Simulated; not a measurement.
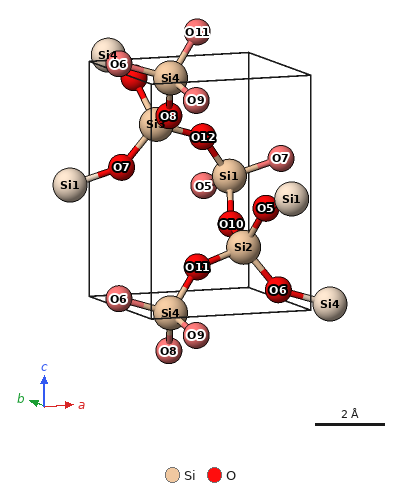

**Figure 1.** The structure as given in the input (ball-and-stick view of the cell of the calculation, seen slightly off an axis; neighbours outside the cell are drawn fainter; atoms are numbered from 1 in the order of the input). An atom can appear more than once, as a periodic image. Near neighbours in the periodic cell (some may lie outside the picture): Si has 4 O at 1.61 Å; O has 2 Si at 1.61 Å.

## Two runs on SiO₂

System: SiO₂ (P4₃2₁2, 12 atoms in the cell).
Method of run 1: Kohn-Sham DFT of a periodic cell, PBE with D3(BJ), built-in PAW, no spin polarisation.

The structure derives from a Materials Project entry. Text and figures count atoms from 1; the logs count them from 0 in places.

**Input file, run 1**
```yaml
crystal:
  lattice:
    - [4.97558882, 0.0, 0.0]
    - [0.0, 4.97558882, 0.0]
    - [0.0, 0.0, 6.90088944]
  atoms:
    - { symbol: Si, position: [0.80324656, 0.80324656, 0.5] }
    - { symbol: Si, position: [0.69675344, 0.30324656, 0.25] }
    - { symbol: Si, position: [0.30324656, 0.69675344, 0.75] }
    - { symbol: Si, position: [0.19675344, 0.19675344, 0.0] }
    - { symbol: O, position: [0.76175763, 0.11038707, 0.43204156] }
    - { symbol: O, position: [0.88961293, 0.23824237, 0.06795844] }
    - { symbol: O, position: [0.11038707, 0.76175763, 0.56795844] }
    - { symbol: O, position: [0.26175763, 0.38961293, 0.81795844] }
    - { symbol: O, position: [0.23824237, 0.88961293, 0.93204156] }
    - { symbol: O, position: [0.73824237, 0.61038707, 0.31795844] }
    - { symbol: O, position: [0.38961293, 0.26175763, 0.18204156] }
    - { symbol: O, position: [0.61038707, 0.73824237, 0.68204156] }
hamiltonian:
  xc: pbe
  pseudopotentials: { kind: paw }
  dispersion: d3bj
kpoints:
  mp_grid: { grid: [6, 6, 4] }
scf:
  occupations: { method: fermi_dirac, width: 0.05 }
output:
  forces: true
  stress: true
  eigenvalues: true
relax:
  f_tol: 0.01
  max_steps: 40
  cell: { stress_tol: 0.05 }
```

Launched with:
```bash
dft run input.yaml --threads 4 --pin off --max-ram 11264MiB --backend cpu --events-out ev --progress --plain --runs-dir out
```

Hardware: 4 threads of AMD EPYC (Zen 3), 32 GiB of memory available, shared host.

**Output, shortened to warnings, some set-up lines, iterations and results (run 1)**
```
Basis set: ecut = 420 eV, 3355 PW (Γ), exchange–correlation on 72×72×96 points (8 copies of the dense FFT grid, shifted against one another)
Symmetry: 8 space group operations
k-points: 30 of 144 (time reversal used)
Initial density: superposition of atomic densities (neutral atoms: chi_scale 0, normalization atom), corrected by the library's trained network
[...]
SCF iter   1: F=—  HF=-7097.751716 eV  |F-HF|=—  |Δ(HF+E_count)|=         —  Δρ=1.04e-3  dr2=5.16e-4  ethr=1.77e-3  ⟨swp⟩=6.9  Hψ=6878  notcnv=0  defer=54
SCF iter   2: F=—  HF=-7097.754807 eV  |F-HF|=—  |Δ(HF+E_count)|=   3.09e-3  Δρ=5.39e-4  dr2=1.41e-4  ethr=8.07e-7  ⟨swp⟩=2.5  Hψ=2587  notcnv=0  defer=71
SCF iter   3: F=—  HF=-7097.755718 eV  |F-HF|=—  |Δ(HF+E_count)|=   9.12e-4  Δρ=1.97e-4  dr2=3.81e-5  ethr=2.21e-7  ⟨swp⟩=2.0  Hψ=2120  notcnv=0  defer=71
SCF iter   4: F=—  HF=-7097.756096 eV  |F-HF|=—  |Δ(HF+E_count)|=   3.78e-4  Δρ=3.96e-5  dr2=1.50e-6  ethr=5.95e-8  ⟨swp⟩=2.0  Hψ=1880  notcnv=0  defer=71
SCF iter   5: F=—  HF=-7097.756098 eV  |F-HF|=—  |Δ(HF+E_count)|=   2.18e-6  Δρ=1.59e-5  dr2=2.96e-7  ethr=2.34e-9  ⟨swp⟩=3.0  Hψ=2287  notcnv=0  defer=71
[... 56 lines ...]
SCF iter   2: F=—  HF=-7097.808958 eV  |F-HF|=—  |Δ(HF+E_count)|=   1.11e-4  Δρ=1.69e-5  dr2=7.66e-8  ethr=4.97e-10  ⟨swp⟩=2.2  Hψ=2333  notcnv=0
SCF iter   3: F=—  HF=-7097.808958 eV  |F-HF|=—  |Δ(HF+E_count)|=   1.29e-7  Δρ=5.80e-6  dr2=7.02e-9  ethr=1.20e-10  ⟨swp⟩=2.3  Hψ=2153  notcnv=0
SCF iter   4: F=-7097.808958 eV  HF=-7097.808958 eV  |F-HF|=1.06e-10  |Δ(HF+E_count)|=   1.72e-8  Δρ=3.18e-7  dr2=7.04e-11  ethr=1.00e-12  ⟨swp⟩=5.1  Hψ=6105  notcnv=0
SCF 9 converged in 4 iterations: F = -7097.808958 eV  dr2 = 7.04e-11
relax step   9: F+E_penalty+E_count = -7097.80895789 eV  Δ(F+E_penalty+E_count) = +2.479e-3 eV  max|allowed force component| = 5.845e-4 eV/Å  Δτ_max = 0.0000 Å  P = -0.032 …
basis re-selected at this cell: Δ(F+E_penalty+E_count) = +2.479e-3 eV, ΔP = -0.015 GPa vs the last step (what re-selecting the basis moved, of the pressure what is left beyond the Pulay correction that the steps carried, after the strain that the cell walked since its last selection, with what the …
SCF converged after 4 iterations
Free energy (F): -7097.808958 eV
Harris-Foulkes:  -7097.808958 eV  (|F-HF|=1.06e-10)
Internal energy: -7097.808958 eV  (E = F + TS)
E sigma→0 (E₀):  -7097.808958 eV
Fermi energy:    4.509898 eV
--- Per-component energies (eV) ---
  E_band       = -332.571436
  E_kinetic    = 1606.945132
  E_local      = -4297.483408  (includes V_loc(G=0)·N_el)
  E_nonlocal   = 479.955300
  E_hartree    = 1565.593830
  E_xc         = -816.501774
  E_vxc        = -947.620462  (∫ρ·V_xc dr)
  E_paw        = -3324.252675  (= ΣΔE_a)
  E_vpaw       = -305.576153  (= ΣTr[D̂ρ^β])
  E_aug_tail   = 0.020666  (compensation charges beyond the density's cutoff)
  E_ewald      = -2310.574946
  E_disp       = -1.511083  (pairwise vdW)
  E_smearing   = -0.000000  (= −TS)
  E_closure    = 0.000000  (closes the sum)
  Σ components = -7097.808958   (vs F -7097.808958, Δ=0.00e0)
--- Forces (eV/Å), atoms counted from 1 ---
  atom   1  Si    -0.00004957    -0.00004957    -0.00000000
  atom   2  Si     0.00004957    -0.00004957     0.00000000
  atom   3  Si    -0.00004957     0.00004957     0.00000000
  atom   4  Si     0.00004957     0.00004957    -0.00000000
  atom   5  O      0.00024060     0.00012771     0.00058455
  atom   6  O     -0.00012771    -0.00024060    -0.00058455
  atom   7  O      0.00012771     0.00024060    -0.00058455
  atom   8  O      0.00024060    -0.00012771    -0.00058455
  atom   9  O     -0.00024060    -0.00012771     0.00058455
  atom  10  O     -0.00024060     0.00012771    -0.00058455
  atom  11  O     -0.00012771     0.00024060     0.00058455
  atom  12  O      0.00012771    -0.00024060     0.00058455
  max |Σ_I F_I| component: 2.97e-17 eV/Å
--- Stress (GPa, compression-positive) ---
       -0.029404       0.000000       0.000000
        0.000000      -0.029404      -0.000000
        0.000000      -0.000000      -0.038011
  P = ⅓ Tr σ = -0.0323 GPa (-0.323 kbar)
--- Relaxed structure (7 steps of the walk, 7 accepted, 2 SCFs on fresh bases) ---
[...]
```

For run 2 the input was changed thus:
```diff
-  dispersion: d3bj
+  write_density: true
+  write_potential: true
+  elf: true
+  volumetric_format: npy
```

Predict how the results change.

The total energies belong to different models, so their difference says nothing on which is more stable or more accurate. The gap on the mesh goes from 5.65 to 5.51 eV. The volume per atom goes from 13.91 to 15.28 Å³. The SCF takes 66 iterations over all geometry steps against 48. On the same kind of shared host run 2 took about 1.5 times as long.

**Output, shortened to warnings, some set-up lines, iterations and results (run 2)**
```
Basis set: ecut = 420 eV, 3355 PW (Γ), exchange–correlation on 72×72×96 points (8 copies of the dense FFT grid, shifted against one another)
Symmetry: 8 space group operations
k-points: 30 of 144 (time reversal used)
Initial density: superposition of atomic densities (neutral atoms: chi_scale 0, normalization atom), corrected by the library's trained network
[...]
SCF iter   1: F=—  HF=-7096.285538 eV  |F-HF|=—  |Δ(HF+E_count)|=         —  Δρ=1.04e-3  dr2=5.16e-4  ethr=1.77e-3  ⟨swp⟩=6.9  Hψ=6878  notcnv=0  defer=54
SCF iter   2: F=—  HF=-7096.288628 eV  |F-HF|=—  |Δ(HF+E_count)|=   3.09e-3  Δρ=5.39e-4  dr2=1.41e-4  ethr=8.07e-7  ⟨swp⟩=2.5  Hψ=2587  notcnv=0  defer=71
SCF iter   3: F=—  HF=-7096.289540 eV  |F-HF|=—  |Δ(HF+E_count)|=   9.12e-4  Δρ=1.97e-4  dr2=3.81e-5  ethr=2.21e-7  ⟨swp⟩=2.0  Hψ=2120  notcnv=0  defer=71
SCF iter   4: F=—  HF=-7096.289918 eV  |F-HF|=—  |Δ(HF+E_count)|=   3.78e-4  Δρ=3.96e-5  dr2=1.50e-6  ethr=5.95e-8  ⟨swp⟩=2.0  Hψ=1880  notcnv=0  defer=71
SCF iter   5: F=—  HF=-7096.289920 eV  |F-HF|=—  |Δ(HF+E_count)|=   2.18e-6  Δρ=1.59e-5  dr2=2.96e-7  ethr=2.34e-9  ⟨swp⟩=3.0  Hψ=2287  notcnv=0  defer=71
[... 80 lines ...]
SCF iter   2: F=—  HF=-7096.381263 eV  |F-HF|=—  |Δ(HF+E_count)|=   6.19e-4  Δρ=3.48e-5  dr2=5.88e-8  ethr=3.83e-10  ⟨swp⟩=2.3  Hψ=2330  notcnv=0
SCF iter   3: F=—  HF=-7096.381418 eV  |F-HF|=—  |Δ(HF+E_count)|=   1.56e-4  Δρ=5.09e-6  dr2=3.50e-9  ethr=9.18e-11  ⟨swp⟩=2.0  Hψ=2276  notcnv=0
SCF iter   4: F=-7096.381421 eV  HF=-7096.381421 eV  |F-HF|=6.58e-10  |Δ(HF+E_count)|=   3.07e-6  Δρ=3.94e-7  dr2=1.20e-10  ethr=1.00e-12  ⟨swp⟩=8.2  Hψ=8239  notcnv=0
SCF 12 converged in 4 iterations: F = -7096.381421 eV  dr2 = 1.20e-10
relax step  12: F+E_penalty+E_count = -7096.38142132 eV  Δ(F+E_penalty+E_count) = -1.129e-3 eV  max|allowed force component| = 5.204e-4 eV/Å  Δτ_max = 0.0000 Å  P = +0.005 …
basis re-selected at this cell: Δ(F+E_penalty+E_count) = -1.129e-3 eV, ΔP = +0.003 GPa vs the last step (what re-selecting the basis moved, of the pressure what is left beyond the Pulay correction that the steps carried, after the strain that the cell walked since its last selection, with what the …
SCF converged after 4 iterations
Free energy (F): -7096.381421 eV
Harris-Foulkes:  -7096.381421 eV  (|F-HF|=6.58e-10)
Internal energy: -7096.381421 eV  (E = F + TS)
E sigma→0 (E₀):  -7096.381421 eV
Fermi energy:    3.690302 eV
--- Per-component energies (eV) ---
  E_band       = -383.377644
  E_kinetic    = 1605.529141
  E_local      = -4680.379560  (includes V_loc(G=0)·N_el)
  E_nonlocal   = 479.302151
  E_hartree    = 1732.143410
  E_xc         = -815.398214
  E_vxc        = -946.197225  (∫ρ·V_xc dr)
  E_paw        = -3324.569727  (= ΣΔE_a)
  E_vpaw       = -305.940099  (= ΣTr[D̂ρ^β])
  E_aug_tail   = 0.020799  (compensation charges beyond the density's cutoff)
  E_ewald      = -2093.029421
  E_smearing   = -0.000000  (= −TS)
  E_closure    = 0.000000  (closes the sum)
  Σ components = -7096.381421   (vs F -7096.381421, Δ=0.00e0)
--- Forces (eV/Å), atoms counted from 1 ---
  atom   1  Si    -0.00008057    -0.00008057    -0.00000000
  atom   2  Si     0.00008057    -0.00008057     0.00000000
  atom   3  Si    -0.00008057     0.00008057     0.00000000
  atom   4  Si     0.00008057     0.00008057    -0.00000000
  atom   5  O     -0.00003984    -0.00052040    -0.00028080
  atom   6  O      0.00052040     0.00003984     0.00028080
  atom   7  O     -0.00052040    -0.00003984     0.00028080
  atom   8  O     -0.00003984     0.00052040     0.00028080
  atom   9  O      0.00003984     0.00052040    -0.00028080
  atom  10  O      0.00003984    -0.00052040     0.00028080
  atom  11  O      0.00052040    -0.00003984    -0.00028080
  atom  12  O     -0.00052040     0.00003984    -0.00028080
  max |Σ_I F_I| component: 7.91e-18 eV/Å
--- Stress (GPa, compression-positive) ---
        0.002495       0.000000       0.000000
        0.000000       0.002495      -0.000000
        0.000000      -0.000000       0.010181
  P = ⅓ Tr σ = 0.0051 GPa (0.051 kbar)
--- Relaxed structure (9 steps of the walk, 9 accepted, 3 SCFs on fresh bases) ---
[...]
```

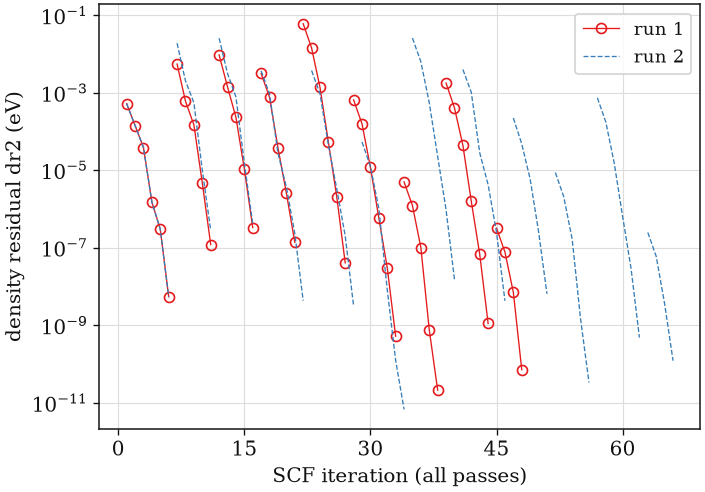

**Figure 2.** Convergence of the two runs: density residual dr2 against the SCF iteration. A break in a curve parts two SCF passes. Run 1 takes 48 iterations in all, and run 2 takes 66.

**The two runs side by side**

```csv
quantity,run 1,run 2
outcome,converged,converged
free energy per atom (eV),−591.4841,−591.3651
gap on the mesh (eV),5.65,5.51
pressure (GPa),−0.03,0.01
volume per atom (Å³),13.91,15.28
largest force (eV/Å),0.001,0.001
SCF iterations,48,66
irreducible k-points,30,30
wall time (shared host),49 s,72 s
```
